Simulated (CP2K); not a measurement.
**Energy of BaS along an even scaling of the cell**

System: BaS (Fm-3m, 2 atoms in the cell).
Method: Kohn-Sham DFT of a periodic cell, PBEsol, GTH-PBE with UZH-TZVP basis, no spin polarisation (CP2K 2026.2).

The 6 runs differ only in the geometry, by an even scaling of the cell at fixed fractional positions. The structure derives from an entry of the Crystallography Open Database.

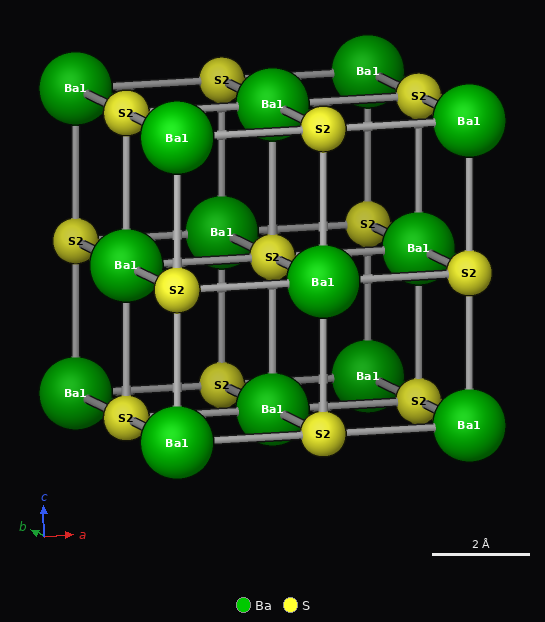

Figure 1. The structure of run 4 (ball-and-stick view of the cell 4 times as large as that of the calculation, set on its symmetry axes, seen slightly off an axis; atoms are numbered from 1 in the order of the input).

**Input of run 4**
```
&GLOBAL
  PROJECT bas_eos
  RUN_TYPE ENERGY_FORCE
  PRINT_LEVEL LOW
&END GLOBAL
&FORCE_EVAL
  METHOD QS
  STRESS_TENSOR ANALYTICAL
  &DFT
    BASIS_SET_FILE_NAME BASIS_MOLOPT_UZH
    POTENTIAL_FILE_NAME POTENTIAL_UZH
    WFN_RESTART_FILE_NAME previous-RESTART.kp
    &MGRID
      CUTOFF 450
      REL_CUTOFF 60
      NGRIDS 5
    &END MGRID
    &QS
      METHOD GPW
      EPS_DEFAULT 1.0E-10
    &END QS
    &KPOINTS
      SCHEME MONKHORST-PACK 7 7 7
      GAMMA_CENTERED T
      SYMMETRY T
      SYMMETRY_BACKEND SPGLIB
    &END KPOINTS
    &SCF
      SCF_GUESS RESTART
      EPS_SCF 1.0E-6
      MAX_SCF 100
      ADDED_MOS 10
      CHOLESKY OFF
      EPS_EIGVAL 1.0E-7
      &DIAGONALIZATION ON
        ALGORITHM STANDARD
      &END DIAGONALIZATION
      &MIXING ON
        METHOD BROYDEN_MIXING
        ALPHA 0.4
        BETA 1.5
        NBUFFER 8
      &END MIXING
      &SMEAR ON
        METHOD FERMI_DIRAC
        ELECTRONIC_TEMPERATURE 580.23
      &END SMEAR
    &END SCF
    &XC
      &XC_FUNCTIONAL
        &GGA_X_PBE_SOL
        &END GGA_X_PBE_SOL
        &GGA_C_PBE_SOL
        &END GGA_C_PBE_SOL
      &END XC_FUNCTIONAL
    &END XC
    &PRINT
      &KPOINTS ON
      &END KPOINTS
      &MULLIKEN ON
      &END MULLIKEN
      &MO ON
        ENERGIES T
        OCCUPATION_NUMBERS T
        &EACH
          QS_SCF 0
        &END EACH
        ADD_LAST NUMERIC
      &END MO
    &END PRINT
  &END DFT
  &SUBSYS
    &CELL
      ABC 4.5465569899 4.5465569900 4.5465569900
      ALPHA_BETA_GAMMA 59.9999999991 60.0000000000 60.0000000000
      PERIODIC XYZ
    &END CELL
    &COORD
      Ba  0.0000000000 0.0000000000 0.0000000000
      S   4.5465569900 2.6249559021 1.8561241186
    &END COORD
    &KIND Ba
      BASIS_SET TZVP-MOLOPT-PBE-GTH-q10
      POTENTIAL GTH-PBE-q10
    &END KIND
    &KIND S
      BASIS_SET TZVP-MOLOPT-PBE-GTH-q6
      POTENTIAL GTH-PBE-q6
    &END KIND
    &PRINT
      &ATOMIC_COORDINATES ON
      &END ATOMIC_COORDINATES
      &CELL ON
      &END CELL
      &SYMMETRY ON
      &END SYMMETRY
    &END PRINT
  &END SUBSYS
  &PRINT
    &FORCES ON
    &END FORCES
    &STRESS_TENSOR ON
    &END STRESS_TENSOR
  &END PRINT
&END FORCE_EVAL
```

Command:
```bash
OMP_NUM_THREADS=1 cp2k.psmp -i bas_eos.inp -o bas_eos.out
```

Lattice vectors (Å) and fractional positions of run 4:
```
   4.546557    0.000000    0.000000
   2.273278    3.937434    0.000000
   2.273278    1.312478    3.712248
Ba  0.000000  0.000000  0.000000
S   0.500000  0.500000  0.500000
```

Run 5 has the same physical settings and fractional positions; its lattice vectors (Å) are:
```
   4.576081    0.000000    0.000000
   2.288040    3.963002    0.000000
   2.288040    1.321001    3.736354
```

**Results, with one run withheld**

```tsv
run	volume per atom (Å³)	free energy per atom, from the lowest run given (meV)	pressure (GPa)	gap on the mesh (eV)
1	30.622	12.82	2.71	1.93
2	31.273	4.19	1.56	1.97
3	31.925	0.00	0.52	2.01
4	33.228	3.13	−1.23	2.08
5	33.879	?	?	?
6	34.531	19.01	−2.63	2.13
```

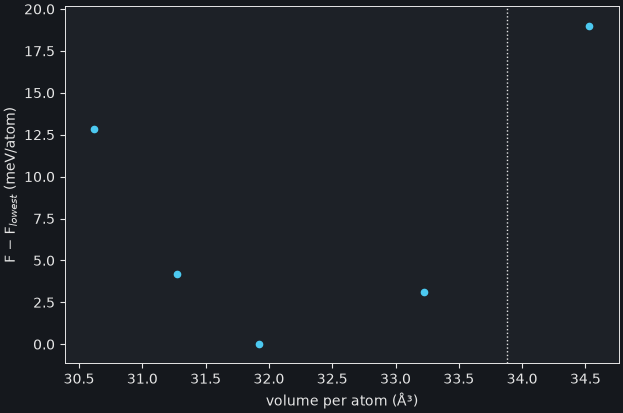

Figure 2. Free energy per atom of the runs given; the dotted line marks run 5.

Estimate the energy of run 5 from the others.

A cubic polynomial in V^(−2/3) (the Birch–Murnaghan form), fitted to the 5 runs given, misses them by under 0.01 meV per atom. With x = V^(−2/3) − 0.09867 Å⁻², it reads F = −0.57871 + 87.154 x + 1.0603e+06 x² + 2.9722e+06 x³ (meV per atom). At run 5 it gives 9.64 meV per atom, and the run itself gives 9.65. The slope of the fit gives a pressure −dF/dV of −1.97 GPa there, and the run prints −1.97 GPa. The fit has its minimum at 32.284 Å³ per atom, where V d²F/dV² gives 45.5 GPa: the bulk modulus at this level, since symmetry fixes the shape and the positions. The gap on the mesh goes, without turning, from 1.93 eV in run 1 to 2.13 eV in run 6; run 5 has 2.11 eV. These are gaps of this functional on this mesh, which can miss the band edges; they aren't the measured gap.

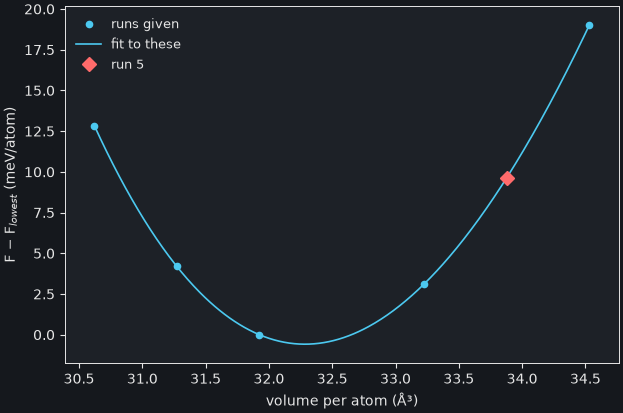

Figure 3. The fit and the withheld run.

**Some lines of the output (run 5)**
```
[...]
 CELL| Volume [angstrom^3]:                                            67.758859
 CELL_REF| Volume [angstrom^3]:                                        67.758859
                        Smear method:                                FERMI_DIRAC
  Step     Update method      Time    Convergence         Total energy    Change
  Fermi energy:                                                 0.18624363825593
  Total energy:                                               -35.72568190082740
  Total energy (extrapolated to T->0):                        -35.72568190082630
 MO| E(Fermi):            0.186244 a.u.          5.067947 eV
 MO| Band gap:            0.218742 a.u.          5.952266 eV
 MO| Band gap:            0.213256 a.u.          5.802989 eV
```

Cost: 6 timed runs behind this (PBEsol single point; inputs of 2 atoms) took 44 to 59 s of wall time each (median 51 s), on one thread of Arm Neoverse V2. The hosts were shared with other jobs.
